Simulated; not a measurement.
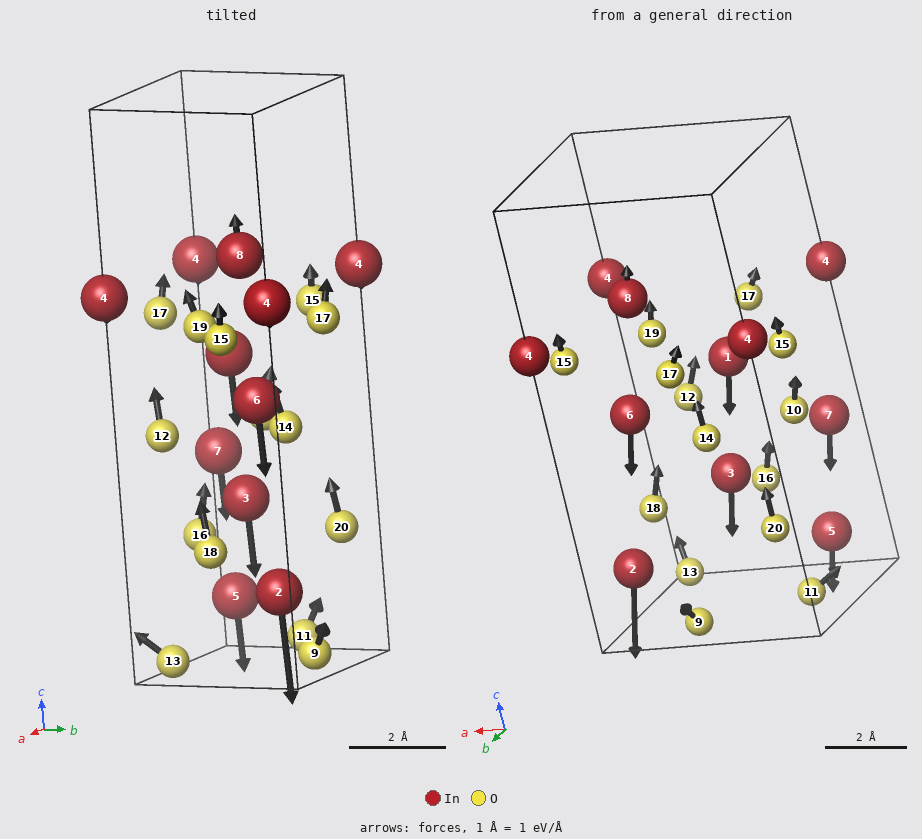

Structure drawing (spheres-only), viewed slightly off an axis and from a general direction. The wireframe shows the simulation cell. The arrows are the computed forces on the atoms.

System: In₂O₃. Calculation details: DFT LDA, scalar-relativistic, plane waves, PAW; 420 eV cutoff, a 6×6×3 k-point mesh, Gaussian smearing of 0.05 eV, no spin polarisation.

Question: Are the atoms in equilibrium?

Answer: No. The atoms still feel forces of up to about 1.9 eV/Å, far above a usual threshold of 0.01 to 0.03 eV/Å.

Question: Which atom is pushed hardest?

Answer: In2, about 1.9 eV/Å.

Starting structure: a structure as deposited in the Crystallography Open Database. The crystal was then opened or pressed together across a cut. It was run through an electronic-structure code as a DFT input.

Time and hardware: the LDA single point behind this (20 atoms in its input) needed 3.4 min of wall time on 2 threads of Intel Xeon at 2.5 GHz (Skylake/Cascade Lake), with a peak memory of 1.5 GiB. The host was shared, and the program was a development build.
